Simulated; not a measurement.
A series of calculations on Sr2CdPt2

### Relaxation

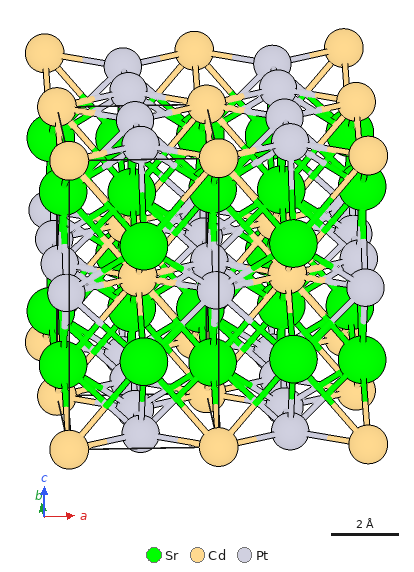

Starting structure of crystalline Sr2CdPt2 (set up in Immm). The picture is a ball-and-stick view of the conventional cell (2 times the calculation's cell), repeated 2 × 2 × 1 with one cell outlined, seen from a free direction. Lengths and directions refer to the drawn axes.

Case: volume × 0.97, shape and atoms relaxed.

Computed with DFT PBEsol, scalar-relativistic, plane waves, PAW.

The input:
```yaml
crystal:
  lattice:
    - [-2.2404592922, 2.9047152713, 4.4954430544]
    - [2.2404592922, -2.9047152713, 4.4954430544]
    - [2.2404592922, 2.9047152713, -4.4954430544]
  atoms:
    - { symbol: Sr, position: [0.7001199555, 0.2001199555, 0.5] }
    - { symbol: Sr, position: [0.2998800445, 0.7998800445, 0.5] }
    - { symbol: Cd, position: [0.0, 0.0, 0.0] }
    - { symbol: Pt, position: [0.7297469707, 0.5, 0.2297469707] }
    - { symbol: Pt, position: [0.2702530293, 0.5, 0.7702530293] }
basis:
  ecutwfc: 420
kpoints:
  mp_grid: { grid: [10, 10, 10] }
hamiltonian:
  xc: pbesol
scf:
  occupations: { method: gaussian, width: 0.1 }
output:
  forces: true
  stress: true
  eigenvalues: true
relax:
  adjacent_minimum: "off"
  f_tol: 0.01
  max_steps: 30
  cell: { stress_tol: 0.1, fix: [volume] }
```

Command:
```bash
dft run input.yaml --threads 1 --pin off --max-ram 2560MiB --backend cpu --events-out ev --progress --plain --runs-dir out
```

**Predict the outcome.**

Over 1 accepted move (2 points after the start) the energy falls by 0.3 meV per atom. Largest force component: 0.05 eV/Å at the start, 0.0085 eV/Å at the end. Pressure: 2.45 GPa at the start and 2.30 GPa at the end. The SCF was repeated once at an unchanged geometry on a basis and grid sized afresh for the cell, which shifted the energy by less than 0.05 meV per atom at most. The largest moves relative to the cell, 0.005 Å, are those of Pt4 and Pt5. Pt5 goes along −b. Sr and Cd stay in place. The drawn cell changes at constant volume: a 4.481 → 4.497 Å (+0.4 %), b 5.809 → 5.822 Å (+0.2 %), c 8.991 → 8.940 Å (−0.6 %). Near-neighbour distances that change, for instance: Sr1–Sr2 3.599 → 3.579 Å, Pt4–Pt5 2.669 → 2.685 Å, Sr1–Pt4 3.120 → 3.106 Å, Sr1–Cd3 3.506 → 3.499 Å. The space group stays Immm (No. 71).

History of the run:

```json
{"step": "0", "E − E(0), meV/atom": "0.00", "largest force component, eV/Å": "0.0498", "pressure, GPa": "2.45", "note": ""}
{"step": "1", "E − E(0), meV/atom": "-0.30", "largest force component, eV/Å": "0.0084", "pressure, GPa": "2.30", "note": ""}
{"step": "2", "E − E(0), meV/atom": "-0.30", "largest force component, eV/Å": "0.0085", "pressure, GPa": "2.30", "note": "same geometry, new basis"}
```

### Relaxation

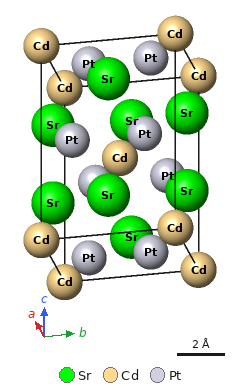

This is the input geometry for a relaxation of solid Sr2CdPt2 (set up in Immm). The picture is a spheres-only view of the conventional cell (2 times the calculation's cell), seen from a free direction. Lengths and directions refer to the drawn axes.

The calculation used an electronic-structure code, DFT PBEsol, scalar-relativistic, plane waves, PAW.

The input:
```yaml
crystal:
  lattice:
    - [-2.2798, 2.96755, 4.5937]
    - [2.2798, -2.96755, 4.5937]
    - [2.2798, 2.96755, -4.5937]
  atoms:
    - { symbol: Sr, position: [0.69995, 0.19995, 0.5] }
    - { symbol: Sr, position: [0.30005, 0.80005, 0.5] }
    - { symbol: Cd, position: [0.0, 0.0, 0.0] }
    - { symbol: Pt, position: [0.73034, 0.5, 0.23034] }
    - { symbol: Pt, position: [0.26966, 0.5, 0.76966] }
basis:
  ecutwfc: 420
kpoints:
  mp_grid: { grid: [10, 10, 10] }
hamiltonian:
  xc: pbesol
scf:
  occupations: { method: gaussian, width: 0.1 }
output:
  forces: true
  stress: true
  eigenvalues: true
relax:
  adjacent_minimum: "off"
  f_tol: 0.005
  max_steps: 80
  cell: { stress_tol: 0.05 }
```

Launched with:
```bash
dft run input.yaml --threads 1 --pin off --max-ram 2560MiB --backend cpu --events-out ev --progress --plain --runs-dir out
```

What does the optimiser find from here?

Answer. After 4 accepted moves (5 points after the start) the energy has fallen by 4.9 meV per atom. The largest force component goes from 0.089 to 0.0018 eV/Å. Pressure: −2.06 GPa at the start and 0.00 GPa at the end. At 1 point the geometry stayed and the basis and grid were re-selected for the new cell (energy shift of 0.1 meV per atom at most each time). No atom moves by more than 0.005 Å relative to the cell. Cell: a 4.560 → 4.527 Å (−0.7 %), b 5.935 → 5.869 Å (−1.1 %), c 9.187 → 9.083 Å (−1.1 %). Volume −3.0 %. Some distances before and after: Sr1–Cd3 3.490 → 3.452 Å, Pt4–Pt5 2.734 → 2.697 Å, Sr1–Cd3 (another image) 3.577 → 3.541 Å, Sr1–Pt4 3.188 → 3.152 Å. The space group stays Immm (No. 71). The run took 5.8 min on 1 thread of Arm Neoverse V1 (shared host), peak memory 0.85 GiB.

The end point in the same view:

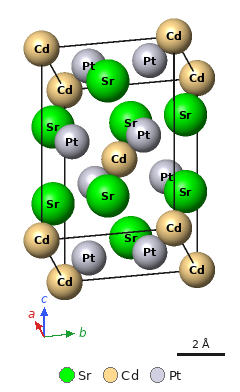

### A change

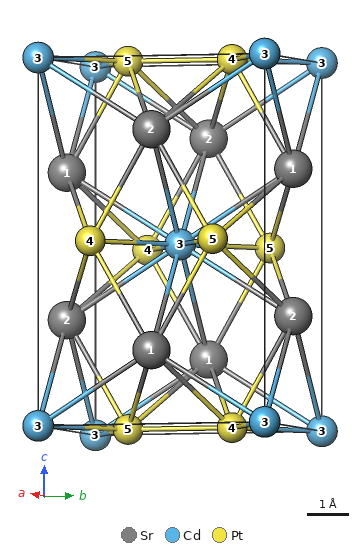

The starting point is a crystal of Sr₂CdPt₂ (set up in Immm). A ball-and-stick model of the conventional cell (2 times the calculation's cell), seen from a free direction. Lengths and directions refer to the drawn axes.

Computed with DFT PBEsol, scalar-relativistic, plane waves, PAW. Settings: plane-wave cutoff 420 eV; k-point mesh 10 × 10 × 10; occupations gaussian; smearing width 0.1 eV; no spin polarisation.

Now this is done to it. The volume is changed by +6.0 %. The cell's shape and the atoms are relaxed at that volume.

### What does the calculation give for the changed structure?

The energy rises by 17.1 meV per atom. The pressure goes from 0.0 to −3.5 GPa. The volume changes by +6.0 %, with a 4.527 → 4.569 Å (+0.9 %), b 5.869 → 5.982 Å (+1.9 %), c 9.083 → 9.358 Å (+3.0 %). The largest moves relative to the cell, 0.017 Å, are those of Pt4 and Pt5. Pt5 goes along +b. By element the largest moves are Pt 0.017 Å, Sr 0.007 Å. Cd stays in place. Near-neighbour distances before and after: Pt–Sr 3.152 → 3.253 Å, Cd–Sr 3.541 → 3.624 Å, Cd–Sr 3.452 → 3.525 Å, Pt–Sr 3.201 → 3.247 Å. The space group stays Immm (No. 71).

The changed structure in the same view:

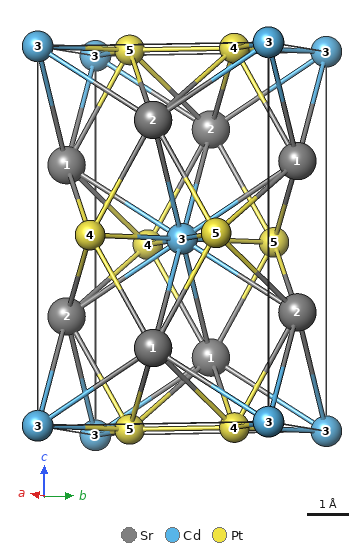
